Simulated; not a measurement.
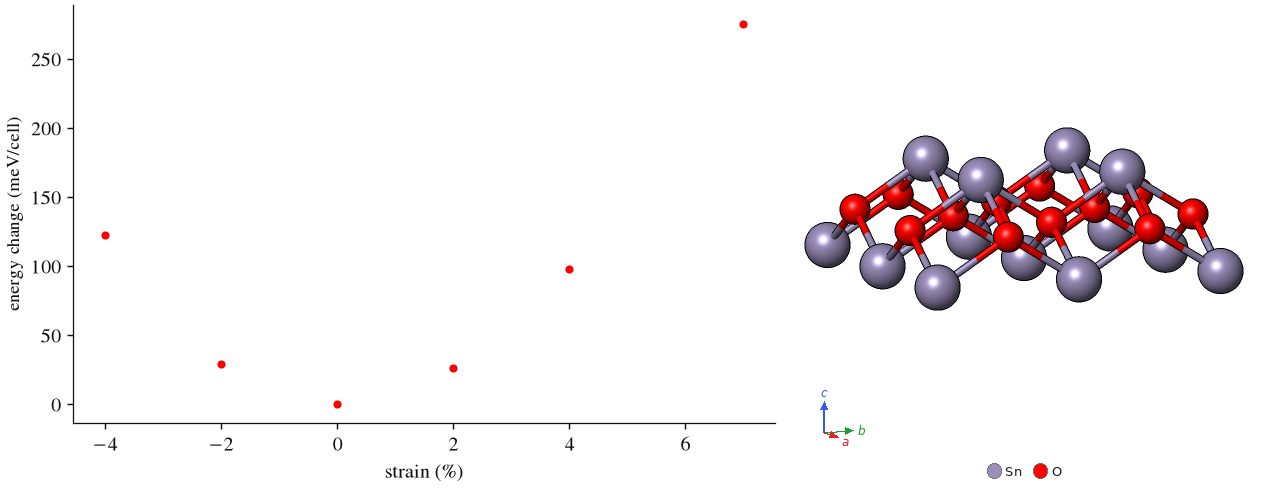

Plotted: energy change against strain for SnO (a slab or sheet, periodic in two directions). The slab (repeated in the plane, vacuum cut away) is drawn beside the plot.

Starting cell:
```
CELL_PARAMETERS angstrom
3.82070 0.00000 0.00000
0.00000 3.82070 0.00000
0.00000 0.00000 30.63440
ATOMIC_POSITIONS crystal
Sn 0.99985 0.99985 0.46142
O 0.99985 0.49985 0.50000
O 0.49985 0.99985 0.50000
Sn 0.49985 0.49985 0.53858
```

Calculation: a free-standing sheet under strain in its plane, atoms relaxed at each strain, energy counts from the given unstrained cell, the sheet is isolated along c, plane waves with PAW datasets, Γ-centred k mesh. Level: PBE with D3(BJ), no spin polarisation.

- wave cutoff: 420 eV
- k mesh: 6×6×1
- occupations: Gaussian
- smearing width: 0.02 eV
- boundary: isolated
- strain kind: biaxial

### Is the starting structure at a minimum along this coordinate?

Yes: the energy rises on both sides of the starting structure, which is therefore a minimum along this path.

Caveats: structure snapped to symmetry; xc potential rough in thin density.

Wall times with 4 atoms in the input: PBE+D3(BJ) relaxation (5 runs), 12 to 15 s each; PBE+D3(BJ) cell relaxation, 35 s. They ran on 2 threads of Intel Xeon 6975P-C (Granite Rapids). Each time covers all that its run computed. The hosts were shared, so the times are rough. The program was a development build.
